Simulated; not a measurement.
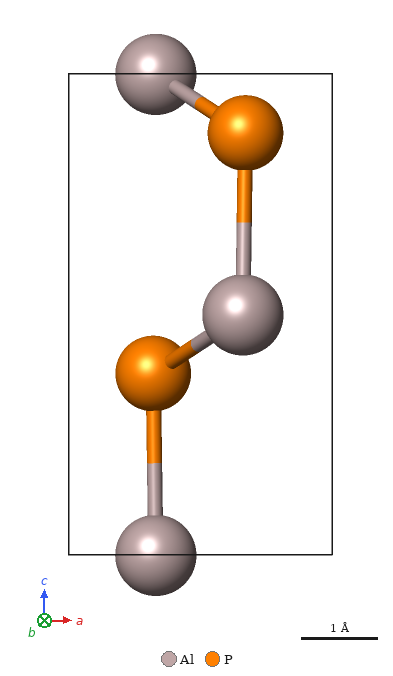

An orthographic ball-and-stick view of the structure, along the b axis. The unit cell is drawn as a box.

Size of the cell: a = 4.063 Å, b = 3.886 Å, c = 6.332 Å, α = 90.00°, β = 90.00°, γ = 121.39°.

Count the atoms and give the formula.

AlP. The cell holds 2 Al, 2 P, counting shared atoms by their share.

Describe the bonded network.

The bonds build a three-dimensional framework.

What pseudo-symmetry does the cell have?

Strictly the space group is Cmc2_1 (No. 36, within 0.01 Å). It is a distorted form of a primitive hexagonal structure, space group P6_3mc (No. 186) within 0.45 Å: wurtzite.

It goes back to a structure listed in the Materials Project. It was relaxed with DFT PBE, scalar-relativistic, plane waves, PAW under a constraint or pressure on the cell, so some stress remains.

Run time: the PBE cell relaxation behind this (4 atoms in its input) took 68 s (wall time) on one thread of Arm Neoverse V1, with a peak memory of 0.46 GiB. The host was shared, and the program was a development build.
